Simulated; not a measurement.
Input of the run:

```yaml
crystal:
  lattice:
    - [4.49985249, 0.0, 0.0]
    - [0.0, 4.49985249, 0.0]
    - [0.0, 0.0, 6.32643334]
  atoms:
    - { symbol: Te, position: [0.0, 0.0, 0.5] }
    - { symbol: Cd, position: [0.0, 0.5, 0.2323151] }
    - { symbol: Cd, position: [0.5, 0.0, 0.7676849] }
    - { symbol: Se, position: [0.5, 0.5, 0.0] }
hamiltonian:
  xc: r2scan
  pseudopotentials: { kind: paw }
kpoints:
  mp_grid: { grid: [6, 6, 4] }
  band_path:
    path:
      - [[0.0, 0.0, 0.0], [0.0, 0.5, 0.0], [0.5, 0.5, 0.0], [0.0, 0.0, 0.0], [0.0, 0.0, 0.5], [0.0, 0.5, 0.5], [0.5, 0.5, 0.5], [0.0, 0.0, 0.5]]
      - [[0.0, 0.5, 0.0], [0.0, 0.5, 0.5]]
      - [[0.5, 0.5, 0.0], [0.5, 0.5, 0.5]]
    npoints: 14
scf:
  occupations: { method: fermi_dirac, width: 0.05 }
  n_extra_bands: 10
output:
  forces: true
  stress: true
  eigenvalues: true
  fatbands: false
```

System: Cd2TeSe, space group P-4m2 (No. 115), 4 atoms in the cell.

Method: r2SCAN, built-in PAW, no spin polarisation, no spin-orbit coupling, 6×6×4 k mesh, 500 eV cutoff, Fermi-Dirac smearing of 0.05 eV.

What will the band structure and density of states look like? The path is Γ–X–M–Γ–Z–R–A–Z|X–R|M–A.

The material is gapped. The gap along this path is 0.92 eV and direct: both edges lie at Γ. Two bands meet at the valence-band top at Γ: it is doubly degenerate (spin aside). The next level lies only 0.08 eV lower. The direct gaps are 4.70 eV at M, 0.92 eV at Γ and 4.04 eV at Z. Within the window shown, the tallest peak of the filled states lies 8.1 eV under the valence-band top, at about 27 states per eV and cell.

Spin-orbit coupling is left out, which matters for Te and Se. The PAW data sets were made with another functional. LDA, GGA and most meta-GGA functionals understate gaps. The cell comes from a database of computed structures, and whether it is the stable form of this composition wasn't checked.

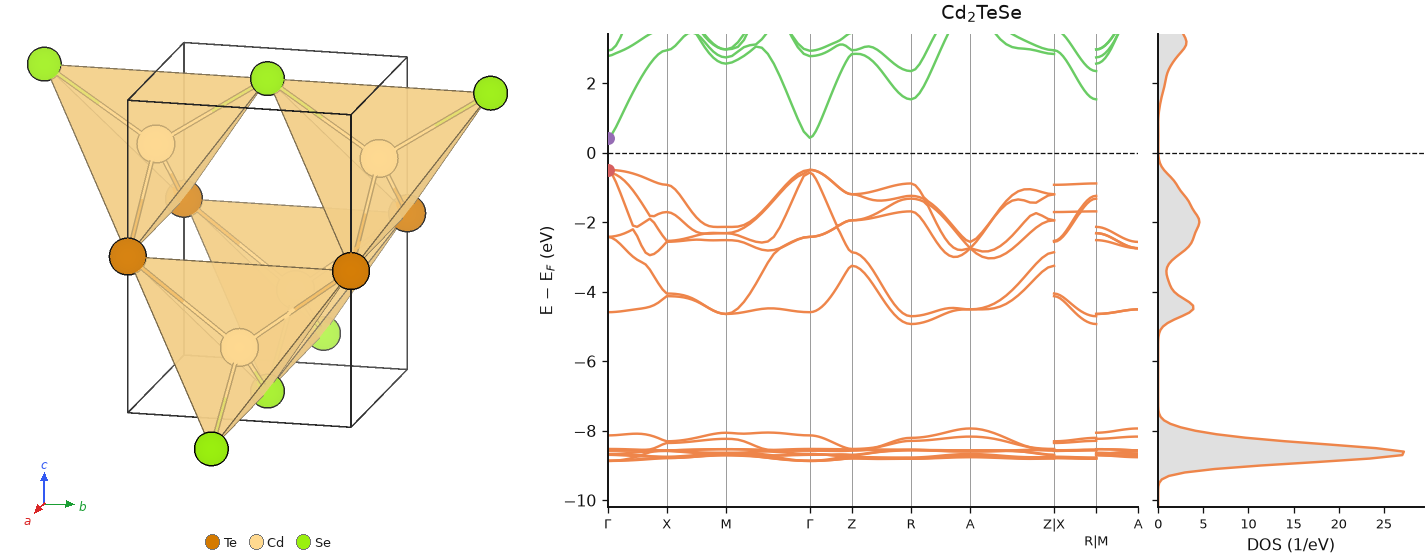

Band structure and density of states, beside the structure. Energies are counted from the Fermi level. The DOS curve is built from the levels of the k mesh with Gaussians 0.55 eV wide, which also blur the band edges; ripples of that width can come from the mesh.

Timing: a run of the r2SCAN band structure behind this (4 atoms in its input) needed 51 s (wall time) on one thread of Intel Xeon at 2.3 GHz. The command was `dft run input.yaml --threads 1 --pin off --max-ram 3584MiB --backend cpu --events-out ev --progress --plain --runs-dir out`. The host was shared, and the program was a development build.
